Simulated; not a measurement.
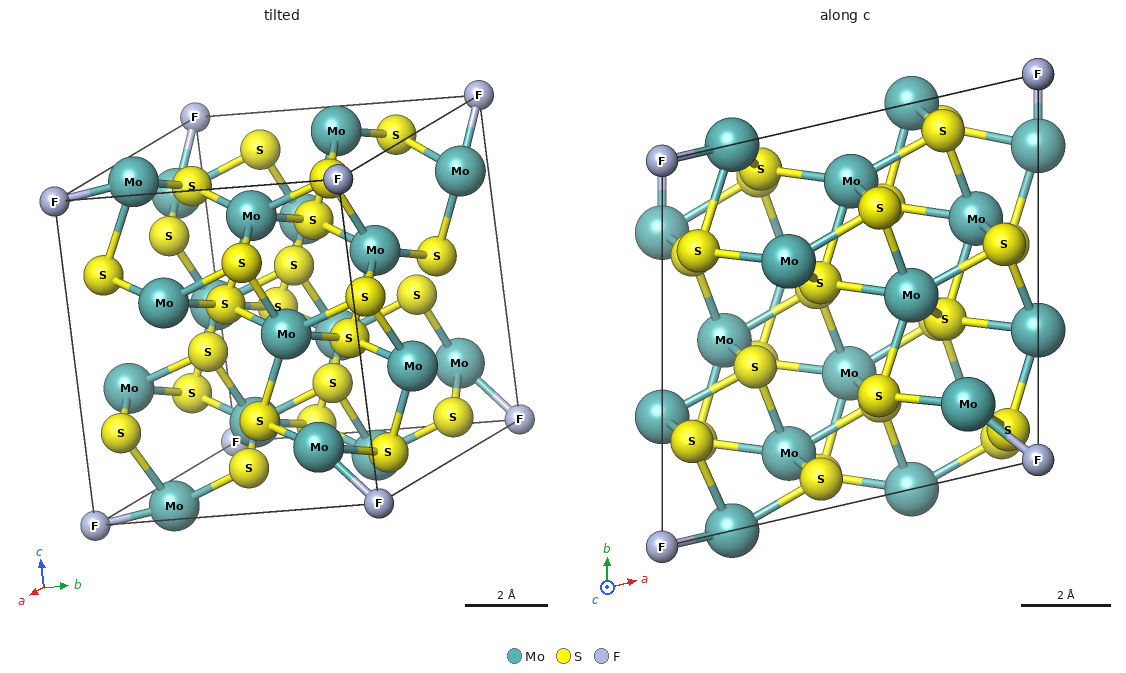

Ball-and-stick drawing of the structure, looking slightly off an axis and along the c axis. The wireframe shows the simulation cell. Cell: a = 9.157 Å, b = 9.157 Å, c = 9.157 Å, α = 73.13°, β = 73.13°, γ = 73.13°.

The compound is Mo₁₂S₂₄F. Atoms per cell: 37 (12 Mo, 24 S, 1 F). S is coordinated by three Mo in a trigonal pyramidal arrangement at about 2.3 to 2.5 Å. About every F there are three Mo in a trigonal planar arrangement at about 2.0 Å. Some metal-metal contacts may not be counted. The contacts within bonding distance build Mo12S24F layers parallel to (111).

Source of the structure: a structure listed in the Materials Project, repeated into a supercell with a point defect put in. The atoms were relaxed in a fixed cell with DFT PBE+D3(BJ), scalar-relativistic, plane waves, PAW.

Cost: the PBE+D3(BJ) relaxation behind this (37 atoms in its input) took 31 s of wall time on 4 threads of AMD EPYC 9R45 (Zen 5), with a peak memory of 2.7 GiB. The host was shared, and the program was a development build.
